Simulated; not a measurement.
# Energy of AlGaN2 along a shift of atoms along one path

System: AlGaN2 (4 atoms in the cell).
Method: DFT r2SCAN, scalar-relativistic, plane waves, PAW, no spin polarisation.

The 7 runs differ only in the geometry, by a shift of atoms along one path in a fixed cell. The shift s is measured from run 4: Ga2 moves along the Cartesian direction (0.00, 0.00, 1.00). The structure derives from a Materials Project entry.

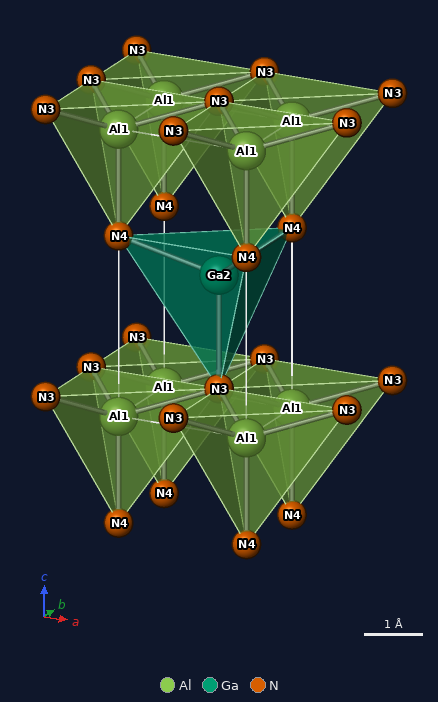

Figure 1. The structure of run 4 (polyhedral view of the cell of the calculation, seen slightly off an axis; polyhedra are completed across the faces of the cell; atoms are numbered from 1 in the order of the input). An atom can appear more than once, as a periodic image.

**Input of run 4**
```yaml
crystal:
  lattice:
    - [3.1452826441, 0.0, 0.0]
    - [-1.572641322, 2.7238946719, 0.0]
    - [0.0, 0.0, 5.09689373]
  atoms:
    - { symbol: Al, position: [0.0, 0.0, 0.99926377] }
    - { symbol: Ga, position: [0.6666666667, 0.3333333333, 0.5069841065] }
    - { symbol: "N", position: [0.6666666667, 0.3333333333, 0.11180364] }
    - { symbol: "N", position: [0.0, 0.0, 0.62815839] }
basis:
  ecutwfc: 500
kpoints:
  mp_grid: { grid: [12, 12, 6] }
hamiltonian:
  xc: r2scan
scf:
  occupations: { method: gaussian, width: 0.05 }
output:
  forces: true
  stress: true
  eigenvalues: true
```

Command:
```bash
dft run input.yaml --threads 1 --pin off --max-ram 2560MiB --backend cpu --events-out ev --progress --plain --runs-dir out
```

Lattice vectors (Å) and fractional positions of run 4:
```
   3.145283    0.000000    0.000000
  -1.572641    2.723895    0.000000
   0.000000    0.000000    5.096894
Al  0.000000  0.000000  0.999264
Ga  0.666667  0.333333  0.506984
N   0.666667  0.333333  0.111804
N   0.000000  0.000000  0.628158
```

Run 6 differs from it as follows:
```diff
-    - { symbol: Ga, position: [0.6666666667, 0.3333333333, 0.5069841065] }
+    - { symbol: Ga, position: [0.6666666667, 0.3333333333, 0.5315088478] }
```

**Results, with one run withheld**

| run | shift s of Ga2 (Å) | free energy per atom, from the lowest run given (meV) | pressure (GPa) | gap on the mesh (eV) | force along the path (eV/Å) |
| --- | --- | --- | --- | --- | --- |
| 1 | −0.2000 | 63.88 | 0.93 | 2.90 | 4.031 |
| 2 | −0.1500 | 23.54 | 0.04 | 3.09 | 2.465 |
| 3 | −0.1000 | 1.25 | −0.38 | 3.25 | 1.139 |
| 4 | 0.0000 | 0.00 | −0.11 | 3.42 | −0.918 |
| 5 | 0.0500 | 16.48 | 0.45 | 3.32 | −1.693 |
| 6 | 0.1250 | ? | ? | ? | ? |
| 7 | 0.1500 | 73.87 | 2.15 | 3.11 | −2.807 |

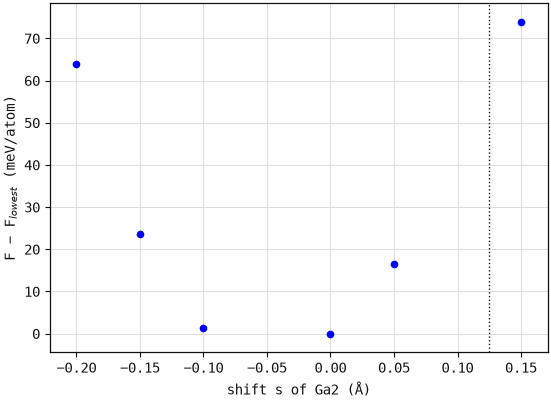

Figure 2. Free energy per atom of the runs given; the dotted line marks run 6.

Estimate the energy of run 6 from the others.

A cubic polynomial in the coordinate, fitted to the 6 runs given, misses them by at most 0.17 meV per atom. With x = s + 0.0417, it reads F = −5.9034 + 37.211 x + 2546.2 x² − 2974.5 x³ (meV per atom). At run 6 it gives 57.28 meV per atom, and the run itself gives 57.02. The slope of the fit gives a force −dF/ds of −2.553 eV/Å along the path (summed over the atoms that move), and the printed forces give −2.579 eV/Å. The fit has its minimum at s = −0.0489 Å. The gap on the mesh lies between 2.90 eV (run 1) and 3.42 eV (run 4); run 6 has 3.16 eV. These are gaps of this functional on this mesh, which can miss the band edges; they aren't the measured gap.

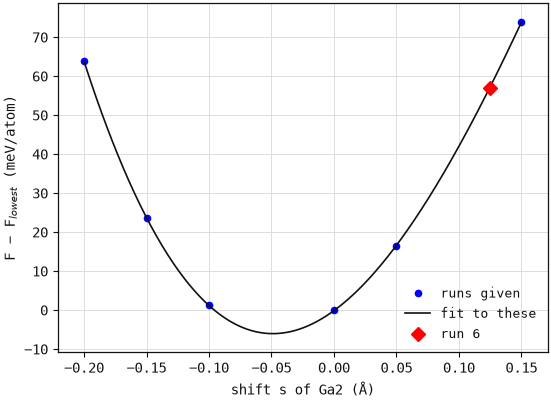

Figure 3. The fit and the withheld run.

**Output, shortened to warnings, some set-up lines, iterations and results (run 6)**
```
Basis set: ecut = 500 eV, 1099 PW (Γ), exchange–correlation on 96×96×160 points (64 copies of the dense FFT grid, shifted against one another)
Symmetry: 6 space group operations
k-points: 100 of 864 (time reversal used)
Initial density: superposition of atomic densities (neutral atoms: chi_scale 0, normalization atom), corrected by the library's trained network
[...]
SCF iter   1: F=—  HF=-5104.489583 eV  |F-HF|=—  |Δ(HF+E_count)|=         —  Δρ=1.01e-2  dr2=2.56e-2  dr2_τ=2.57e-1  ethr=1.77e-3  ⟨swp⟩=5.4  Hψ=8625  notcnv=0
SCF iter   2: F=—  HF=-5104.589825 eV  |F-HF|=—  |Δ(HF+E_count)|=   1.00e-1  Δρ=4.46e-3  dr2=4.88e-3  dr2_τ=1.89e-4  ethr=9.86e-5  ⟨swp⟩=2.2  Hψ=4224  notcnv=0
SCF iter   3: F=—  HF=-5104.589647 eV  |F-HF|=—  |Δ(HF+E_count)|=   1.78e-4  Δρ=2.72e-3  dr2=1.20e-3  dr2_τ=8.17e-5  ethr=1.88e-5  ⟨swp⟩=2.0  Hψ=3171  notcnv=0
SCF iter   4: F=—  HF=-5104.589649 eV  |F-HF|=—  |Δ(HF+E_count)|=   1.94e-6  Δρ=7.02e-4  dr2=2.57e-4  dr2_τ=5.65e-5  ethr=4.61e-6  ⟨swp⟩=2.8  Hψ=2888  notcnv=0
SCF iter   5: F=—  HF=-5104.589592 eV  |F-HF|=—  |Δ(HF+E_count)|=   5.71e-5  Δρ=1.87e-4  dr2=1.60e-5  dr2_τ=1.98e-6  ethr=9.88e-7  ⟨swp⟩=2.0  Hψ=2616  notcnv=0
SCF iter   6: F=—  HF=-5104.589589 eV  |F-HF|=—  |Δ(HF+E_count)|=   3.37e-6  Δρ=5.47e-5  dr2=8.57e-7  dr2_τ=1.33e-7  ethr=6.15e-8  ⟨swp⟩=2.0  Hψ=2264  notcnv=0
SCF iter   7: F=—  HF=-5104.589589 eV  |F-HF|=—  |Δ(HF+E_count)|=   1.11e-8  Δρ=2.40e-5  dr2=1.80e-7  dr2_τ=9.57e-9  ethr=3.30e-9  ⟨swp⟩=2.0  Hψ=2376  notcnv=0
SCF iter   8: F=-5104.589589 eV  HF=-5104.589589 eV  |F-HF|=5.19e-10  |Δ(HF+E_count)|=   1.53e-8  Δρ=3.91e-6  dr2=2.61e-9  dr2_τ=1.11e-10  ethr=3.85e-10  ⟨swp⟩=4.0  Hψ=5387  …
SCF 1 converged in 8 iterations: F = -5104.589589 eV  dr2 = 2.61e-9
SCF converged after 8 iterations
Free energy (F): -5104.589589 eV
Harris-Foulkes:  -5104.589589 eV  (|F-HF|=5.19e-10)
Internal energy: -5104.589589 eV  (E = F + TS)
E sigma→0 (E₀):  -5104.589589 eV
Fermi energy:    9.863046 eV
--- Per-component energies (eV) ---
  E_band       = -15.731197
  E_kinetic    = 408.104711
  E_local      = -2576.672137  (includes V_loc(G=0)·N_el)
  E_nonlocal   = 530.951995
  E_hartree    = 1173.263646
  E_xc         = -220.721117
  E_vxc        = -262.919361  (∫ρ·V_xc dr)
  E_paw        = -2739.871867  (= ΣΔE_a)
  E_vpaw       = -475.962751  (= ΣTr[D̂ρ^β])
  E_aug_tail   = 0.000003  (compensation charges beyond the density's cutoff)
  E_vtau       = 14.240418  (kinetic-family band-sum trace: ∫τ·v_τ [+ j·A + Jᵃ·Aᵃ] dr)
  E_ewald      = -1678.872515
  E_core_change = -0.772307  (= ΣΔE_core)
  E_smearing   = -0.000000  (= −TS)
  E_closure    = -0.000000  (closes the sum)
  Σ components = -5104.589589   (vs F -5104.589589, Δ=0.00e0)
--- Forces (eV/Å), atoms counted from 1 ---
  atom   1  Al    -0.00000000    -0.00000000     1.47141071
  atom   2  Ga     0.00000000     0.00000000    -2.57924450
  atom   3  N     -0.00000000    -0.00000000     0.33577314
  atom   4  N     -0.00000000    -0.00000000     0.77211862
  max |Σ_I F_I| component: 5.80e-5 eV/Å
--- Stress (GPa, compression-positive) ---
        4.272810       0.000000       0.000000
        0.000000       4.272810       0.000000
        0.000000       0.000000      -3.547100
  P = ⅓ Tr σ = 1.6662 GPa (16.662 kbar)
```

Run times: 7 timed runs behind this (r2SCAN single point; inputs of 4 atoms) took 26 to 29 s of wall time each (median 28 s), on one thread of Intel Xeon at 2.5 GHz (Skylake/Cascade Lake). The hosts were shared, so the times are rough. The program was a development build.
